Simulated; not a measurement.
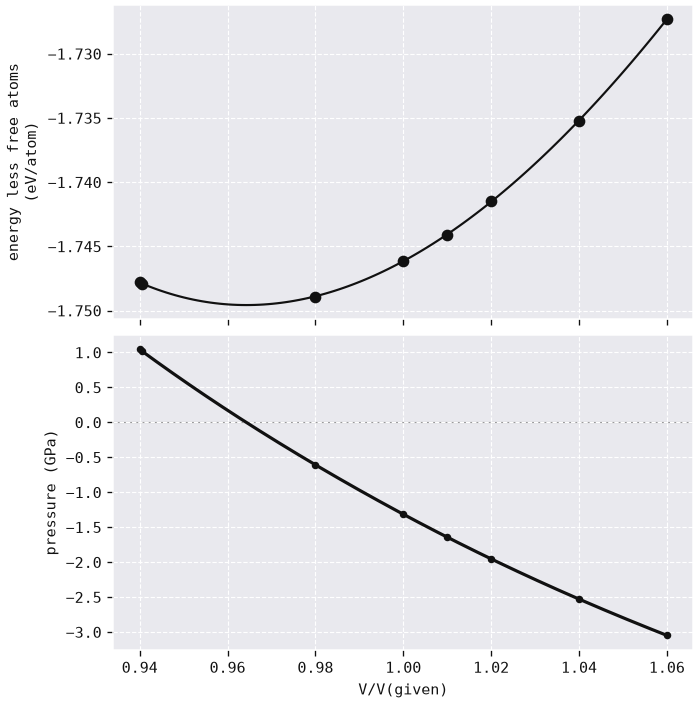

The figure shows the energy less free atoms and pressure against V/V(given) for Mg, space group Fm-3m (No. 225).

Structure:
```yaml
crystal:
  lattice:
    - [0.00000, 2.24426, 2.24426]
    - [2.24426, 0.00000, 2.24426]
    - [2.24426, 2.24426, 0.00000]
  atoms:
    - { symbol: Mg, position: [0.00000, 0.00000, 0.00000] }
```

How it was computed, with an electronic-structure code: periodic Kohn-Sham DFT of a crystal at fixed atoms, scaled to the stated factor times the given cell; pressure positive in compression, energy less spherical unpolarised free atoms. Level: LDA.

- method: all-electron LAPW
- relativity: scalar
- k mesh: 16×16×16
- occupations: Fermi–Dirac
- smearing width: 0.03 eV
- basis error target: 1 (meV/atom)
- nucleus: Gaussian

V(given) is 22.61 Å³/atom.

Give the fitted equation-of-state parameters.

A third-order Birch–Murnaghan fit gives V0 = 21.80 Å³/atom, B0 = 38.9 GPa and B′ = 4.0.

Read off the course of the pressure.

It falls from 1.043 GPa at V/V(given) 0.9400 to −3.047 GPa at 1.0600, and changes sign near 0.965.

Run times: 8 timed runs behind this needed 2.5 to 3.8 s of wall time each (median 2.8 s), on one thread of Intel Xeon Platinum 8488C (Sapphire Rapids). The hosts were shared, so the times are rough. The program was a development build.
